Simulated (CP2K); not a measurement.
## A series of single points on BeTe

System: BeTe (F-43m, 2 atoms in the cell).
Method: Kohn-Sham DFT of a periodic cell, LDA, GTH-PADE with UZH-TZVP basis, no spin polarisation (CP2K 2026.2).

The 6 runs differ only in the geometry, by an even scaling of the cell at fixed fractional positions. The structure derives from an entry of the Crystallography Open Database.

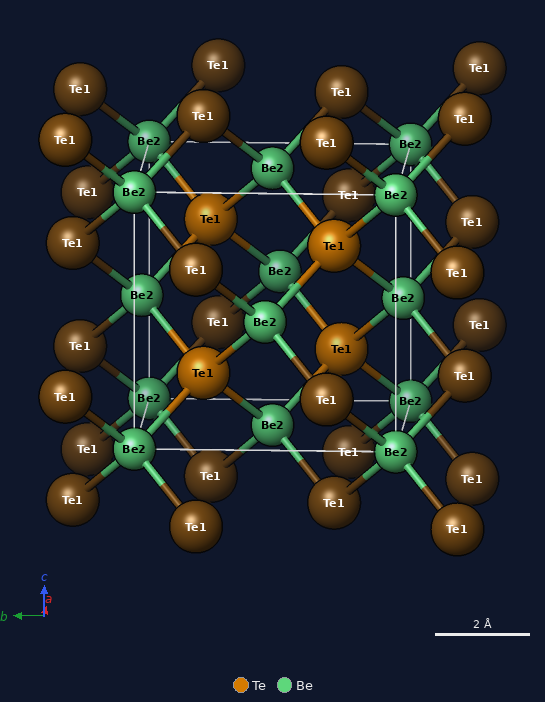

Figure 1. The structure of run 4 (ball-and-stick view of the cell 4 times as large as that of the calculation, set on its symmetry axes, seen at an oblique angle; neighbours outside the cell are drawn fainter; atoms are numbered from 1 in the order of the input).

**Input of run 4**
```
&GLOBAL
  PROJECT bete_eos
  RUN_TYPE ENERGY_FORCE
  PRINT_LEVEL LOW
&END GLOBAL
&FORCE_EVAL
  METHOD QS
  STRESS_TENSOR ANALYTICAL
  &DFT
    BASIS_SET_FILE_NAME BASIS_MOLOPT_UZH
    POTENTIAL_FILE_NAME GTH_POTENTIALS
    WFN_RESTART_FILE_NAME previous-RESTART.kp
    &MGRID
      CUTOFF 850
      REL_CUTOFF 60
      NGRIDS 4
    &END MGRID
    &QS
      METHOD GPW
      EPS_DEFAULT 1.0E-10
    &END QS
    &KPOINTS
      SCHEME MONKHORST-PACK 8 8 8
      GAMMA_CENTERED T
      SYMMETRY T
      SYMMETRY_BACKEND SPGLIB
    &END KPOINTS
    &SCF
      SCF_GUESS RESTART
      EPS_SCF 1.0E-6
      MAX_SCF 100
      ADDED_MOS 10
      CHOLESKY OFF
      EPS_EIGVAL 1.0E-7
      &DIAGONALIZATION ON
        ALGORITHM STANDARD
      &END DIAGONALIZATION
      &MIXING ON
        METHOD BROYDEN_MIXING
        ALPHA 0.4
        BETA 1.5
        NBUFFER 8
      &END MIXING
      &SMEAR ON
        METHOD FERMI_DIRAC
        ELECTRONIC_TEMPERATURE 1160.45
      &END SMEAR
    &END SCF
    &XC
      &XC_FUNCTIONAL
        &LDA_X
        &END LDA_X
        &LDA_C_PW
        &END LDA_C_PW
      &END XC_FUNCTIONAL
    &END XC
    &PRINT
      &KPOINTS ON
      &END KPOINTS
      &MULLIKEN ON
      &END MULLIKEN
      &MO ON
        ENERGIES T
        OCCUPATION_NUMBERS T
        &EACH
          QS_SCF 0
        &END EACH
        ADD_LAST NUMERIC
      &END MO
    &END PRINT
  &END DFT
  &SUBSYS
    &CELL
      A 3.9433151819 0.0000000000 0.0000000000
      B 1.9716575910 3.4150111227 0.0000000000
      C 1.9716575910 1.1383370409 3.2197033635
      PERIODIC XYZ
    &END CELL
    &COORD
      SCALED
      Te  0.7500000000 0.7500000000 0.7500000000
      Be  0.0000000000 0.0000000000 0.0000000000
    &END COORD
    &KIND Te
      BASIS_SET TZVP-MOLOPT-PBE-GTH-q6
      POTENTIAL GTH-PADE-q6
    &END KIND
    &KIND Be
      BASIS_SET TZVP-MOLOPT-PBE-GTH-q4
      POTENTIAL GTH-PADE-q4
    &END KIND
    &PRINT
      &ATOMIC_COORDINATES ON
      &END ATOMIC_COORDINATES
      &CELL ON
      &END CELL
    &END PRINT
  &END SUBSYS
  &PRINT
    &FORCES ON
    &END FORCES
    &STRESS_TENSOR ON
    &END STRESS_TENSOR
  &END PRINT
&END FORCE_EVAL
```

Command:
```bash
OMP_NUM_THREADS=2 cp2k.psmp -i bete_eos.inp -o bete_eos.out
```

Run 2 differs from it as follows:
```diff
-      A 3.9433151819 0.0000000000 0.0000000000
-      B 1.9716575910 3.4150111227 0.0000000000
-      C 1.9716575910 1.1383370409 3.2197033635
+      A 3.8644276241 0.0000000000 0.0000000000
+      B 1.9322138120 3.3466924935 0.0000000000
+      C 1.9322138120 1.1155641645 3.1552919423
```

**Results, with one run withheld**

| run | volume per atom (Å³) | free energy per atom, from the lowest run given (meV) | pressure (GPa) | gap on the mesh (eV) |
| --- | --- | --- | --- | --- |
| 1 | 19.979 | 33.37 | 6.43 | 2.40 |
| 2 | 20.404 | ? | ? | ? |
| 3 | 20.829 | 8.53 | 3.04 | 2.49 |
| 4 | 21.679 | 0.00 | 0.26 | 2.58 |
| 5 | 22.104 | 0.92 | −0.94 | 2.62 |
| 6 | 22.529 | 4.88 | −2.03 | 2.65 |

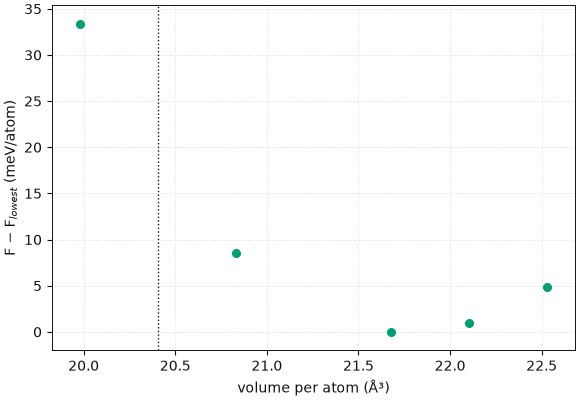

Figure 2. Free energy per atom of the runs given; the dotted line marks run 2.

Fit the runs given and predict run 2.

A cubic polynomial in V^(−2/3) (the Birch–Murnaghan form), fitted to the 5 runs given, misses them by under 0.01 meV per atom. With x = V^(−2/3) − 0.12977 Å⁻², it reads F = 1.2521 + 1765 x + 5.8711e+05 x² − 64408 x³ (meV per atom). At run 2 it gives 18.71 meV per atom, and the run itself gives 18.71. The slope of the fit gives a pressure −dF/dV of 4.65 GPa there, and the run prints 4.65 GPa. The fit has its minimum at 21.768 Å³ per atom, where V d²F/dV² gives 63.2 GPa: the bulk modulus at this level, since symmetry fixes the shape and the positions. The gap on the mesh goes, without turning, from 2.40 eV in run 1 to 2.65 eV in run 6; run 2 has 2.45 eV. These are gaps of this functional on this mesh, which can miss the band edges; they aren't the measured gap.

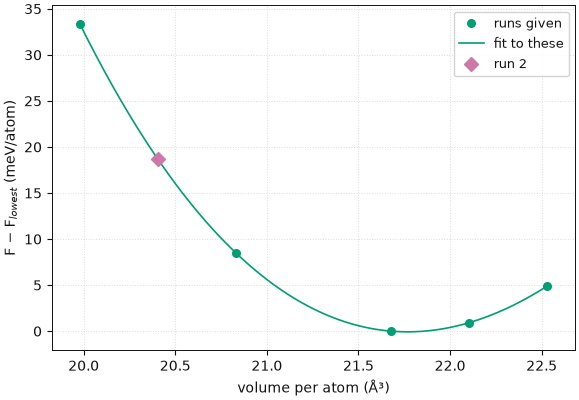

Figure 3. The fit and the withheld run.

**Some lines of the output (run 2)**
```
[...]
 CELL| Volume [angstrom^3]:                                            40.807551
 CELL_REF| Volume [angstrom^3]:                                        40.807551
                        Smear method:                                FERMI_DIRAC
  Step     Update method      Time    Convergence         Total energy    Change
  Fermi energy:                                                 0.22044655573010
  Total energy:                                               -22.77183567086287
  Total energy (extrapolated to T->0):                        -22.77183566482445
 MO| E(Fermi):            0.220447 a.u.          5.998656 eV
 MO| Band gap:            0.190138 a.u.          5.173931 eV
 MO| Band gap:            0.204902 a.u.          5.575670 eV
 MO| Band gap:            0.206127 a.u.          5.608994 eV
 MO| Band gap:            0.238394 a.u.          6.487044 eV
 MO| Band gap:            0.265117 a.u.          7.214207 eV
 MO| Band gap:            0.269511 a.u.          7.333759 eV
```

Time and hardware: 6 timed runs behind this (LDA single point; inputs of 2 atoms) took 13 to 17 s of wall time each (median 14 s), on 2 threads of AMD EPYC 7R43 (Zen 3). The hosts were shared with other jobs, which can slow a run.
